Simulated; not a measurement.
Input file:

```
crystal:
  lattice:
    - [4.2661850569, 0.0, 0.0]
    - [-2.1330925285, 3.6946246365, 0.0]
    - [0.0, 0.0, 6.6721164696]
  atoms:
    - { symbol: Mg, position: [0.0, 0.0, 0.5] }
    - { symbol: Mg, position: [0.0, 0.0, 0.0] }
    - { symbol: Te, position: [0.3333332151, 0.6666667849, 0.25] }
    - { symbol: Te, position: [0.6666667849, 0.3333332151, 0.75] }
basis:
  ecutwfc: 420
kpoints:
  mp_grid: { grid: [6, 6, 4] }
hamiltonian:
  xc: pbe
scf:
  occupations: { method: gaussian, width: 0.02 }
output:
  forces: true
  stress: true
  eigenvalues: true
  write_density: true
  write_potential: true
  elf: true
  volumetric_format: npy
relax:
  adjacent_minimum: "off"
  f_tol: 0.008
  max_steps: 40
  cell: { stress_tol: 0.015, fix: [c, angles] }
```

Run with:

```sh
dft run input.yaml --threads 1 --pin off --max-ram 2560MiB --backend cpu --events-out ev --progress --plain --runs-dir out
```

Below, planes, directions and counts refer to the conventional cell (a = 4.27 Å, b = 4.27 Å, c = 6.67 Å, α = 90.00°, β = 90.00°, γ = 120.00°).

The fields are those of the relaxed geometry.

Space group P6₃/mmc; a structure from a database of computed crystals, not necessarily the ambient phase; changed on purpose from its base cell (uniaxial strain along c, a, b and atoms relaxed: -3.0 %).

The calculation used DFT PBE, scalar-relativistic, plane waves, PAW.

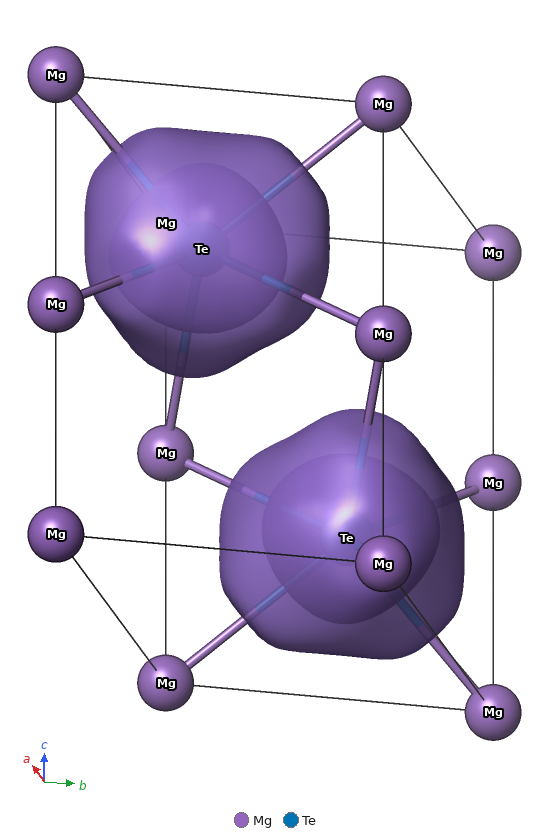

MgTe. Isosurface of the electron localisation function at 0.6 (purple), seen at an oblique angle. Only the valence region is drawn (cores and ρ < 0.01 e/Å³ removed). Sticks mark near contacts.

What do the ELF domains correspond to?

The surface consists of two regions wrapped around Te (the valence shell of each), counted in one cell of 4 atoms. Any copies at cell faces, edges or corners count once. Profiles from the grid: Mg–Te (2.97 Å): the ELF peaks at about 0.80 in the valence shell of Te, 1.4 Å from its nucleus, and is about 0.80 at the midpoint.

Run time: the PBE cell relaxation behind this (4 atoms in its input) took 19 s of wall time on one thread of Arm Neoverse V2, with a peak memory of 0.41 GiB. The host was shared, so the time is rough. The program was a development build.
